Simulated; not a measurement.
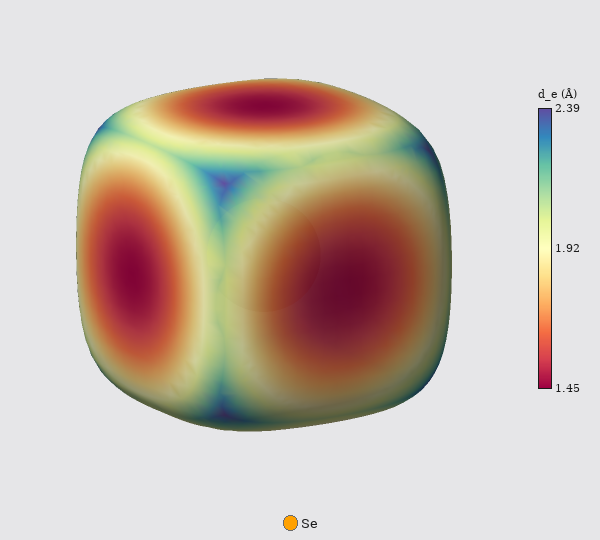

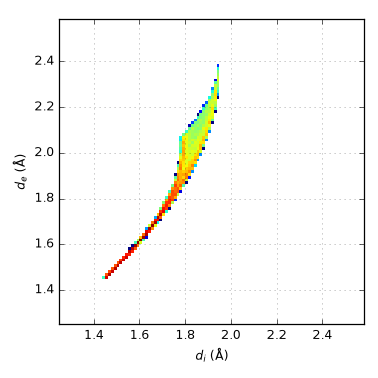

Hirshfeld surface computed for one Se atom in HgSe (Fm-3m, No. 225), coloured by d_e. The second picture is its fingerprint plot, coloured by area on a logarithmic scale (blue little, red much).

The surface is where the fragment's share of the procrystal density (the sum of the densities of spherically averaged neutral Hartree-Fock atoms) equals one half. d_i and d_e are the distances from the surface to the nearest nucleus inside and outside. From Rb on the atoms have core potentials, so only their outer electrons count.

Origin of the cell: the input geometry of an electronic-structure calculation (not necessarily at equilibrium).

```yaml
crystal:
  lattice:
    - [5.80922, 0.00000, 0.00000]
    - [0.00000, 5.80922, 0.00000]
    - [0.00000, 0.00000, 5.80922]
  atoms:
    - { symbol: Hg, position: [0.00000, 0.00000, 0.00000] }
    - { symbol: Se, position: [0.50000, 0.00000, 0.00000] }
    - { symbol: Hg, position: [0.00000, 0.50000, 0.50000] }
    - { symbol: Se, position: [0.50000, 0.50000, 0.50000] }
    - { symbol: Hg, position: [0.50000, 0.00000, 0.50000] }
    - { symbol: Se, position: [0.00000, 0.00000, 0.50000] }
    - { symbol: Hg, position: [0.50000, 0.50000, 0.00000] }
    - { symbol: Se, position: [0.00000, 0.50000, 0.00000] }
```

> What is the shortest distance from the fragment to an atom outside it?

Se–Hg, 2.90 Å.

> How is the surface shared among contacts (nearest atom inside ··· nearest atom outside)?

Se···Hg 100 %. The surface faces 6 neighbours with more than 2 % of its area each: 6 Hg.

> Give the size and shape of the surface.

It encloses about 21.0 Å³, has an area of about 39 Å² and a globularity of 0.95 (1 for a sphere).

> Where does the fingerprint reach closest to the origin?

The smallest d_i + d_e is about 2.9 Å, which belongs to the shortest contact, Se···Hg at 2.90 Å; d_e runs from 1.45 to 2.39 Å.

The LDA single point behind this (2 atoms in its input) took 4.5 s of wall time on one thread (processor not recorded). The program was a development build.
